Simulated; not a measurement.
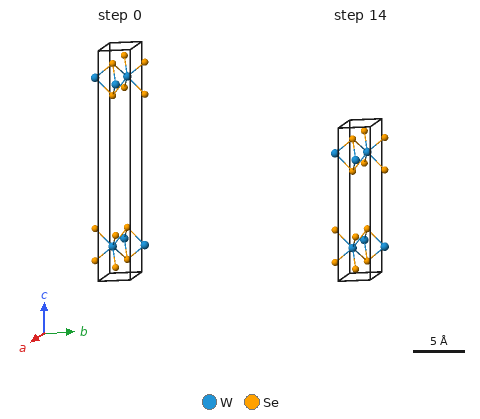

The structure of solid WSe2 (set up in P-3m1) before (left) and after (right) a relaxation, at one scale.

The picture is a ball-and-stick view of the cell of the calculation, seen slightly off an axis.

Case: relaxed at 2 GPa.

All numbers below come from DFT PBEsol, scalar-relativistic, plane waves, PAW. Settings: plane-wave cutoff 420 eV; k-point mesh 12 × 12 × 2; occupations gaussian; smearing width 0.02 eV; target pressure 2 GPa; no spin polarisation; cell and atoms relaxed; force threshold 0.008 eV/Å; at most 50 steps.

Question: What changed between the two?

Answer: The run was cut off at its time limit before the relaxation converged, so the last structure is only a point on the way. The largest moves relative to the cell, 1.50 Å, are those of Se atoms. By element the largest moves are Se 1.50 Å, W 0.93 Å. The volume changes by −33.8 %, with a = b 3.250 → 3.243 Å (−0.2 %), c 23.831 → 15.848 Å (−33.5 %). Near-neighbour distances that change, for instance: Se–W 2.506 → 2.511 Å. The space group stays P-3m1 (No. 164). The energy rises by 22.0 meV per cell of the calculation in 13 accepted moves (14 points after the start). With the target pressure of 2 GPa, the enthalpy E + pV changes by −0.897 eV per cell of the calculation. Largest force component: 0.35 eV/Å at the start, 0.17 eV/Å at the end. Pressure: 1.56 GPa at the start and 2.26 GPa at the end. The line search rejected the trial step at point 5 of the run, counted from 0.

Cost: the run behind this (6 atoms in its input) was stopped at its time limit after 8.5 min of wall time on one thread of Intel Xeon Platinum 8259CL (Skylake/Cascade Lake), with a peak memory of 0.74 GiB. The command was `dft run input.yaml --threads 1 --pin off --max-ram 2560MiB --backend cpu --events-out ev --progress --plain --runs-dir out`. The host was shared, and the program was a development build.
